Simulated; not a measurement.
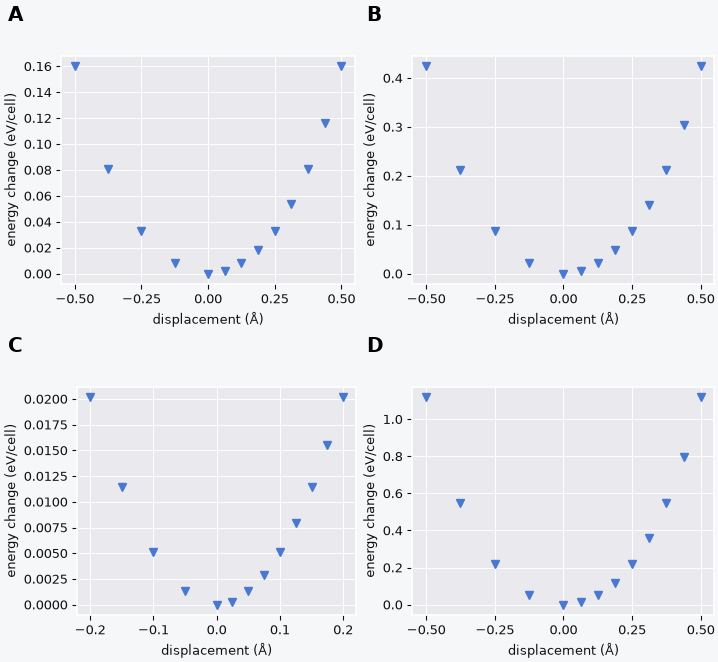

Each panel shows the energy change against displacement for one of these solids: CsCl, Pm-3m (No. 221), 35.0 Å³/atom, moved element Cl, direction [0.57735, 0.57735, 0.57735]; CuPd, Pm-3m (No. 221), 13.3 Å³/atom, moved element Cu, direction [-0.57735, -0.57735, -0.57735]; LiH, Fm-3m (No. 225), 8.4 Å³/atom, moved element H, direction [0.57735, 0.57735, 0.57735]; TiAu, Pm-3m (No. 221), 17.2 Å³/atom, moved element Au, direction [0.70711, 0.70711, 0.0].

Computed with an electronic-structure code: all atoms of one element of a crystal moved along a line, all else fixed, by plane-wave density functional theory with PAW datasets, free energies less that of the undisturbed cell, pressure positive in compression; scalar-relativistic. Level: r2SCAN, no spin polarisation.

**Match the panels to the solids.**

A is CsCl (energy change from 0.0000 eV/cell to 0.1603 eV/cell); B is TiAu (energy change from 0.0000 eV/cell to 0.4248 eV/cell); C is LiH (energy change from 0.0000 eV/cell to 0.0202 eV/cell); D is CuPd (energy change from 0.00 eV/cell to 1.12 eV/cell).

For CsCl, limits of the calculation: reference crystal is not relaxed.

For CuPd, limits of the calculation: reference crystal is not relaxed.

For LiH, limits of the calculation: reference crystal is not relaxed.

For TiAu, limits of the calculation: no spin polarisation, a magnetic state may lie lower; reference crystal is not relaxed.

Time and hardware: 34 of the runs behind this (r2SCAN single point; inputs of 2 atoms) needed 1.5 to 71 s of wall time each (median 13 s), on one thread of Arm Neoverse V1 or Arm Neoverse V2. Launch command: `dft run input.yaml --threads 1 --pin off --max-ram 2560MiB --backend cpu --events-out ev --progress --plain --runs-dir out`. The hosts were shared, and the program was a development build.
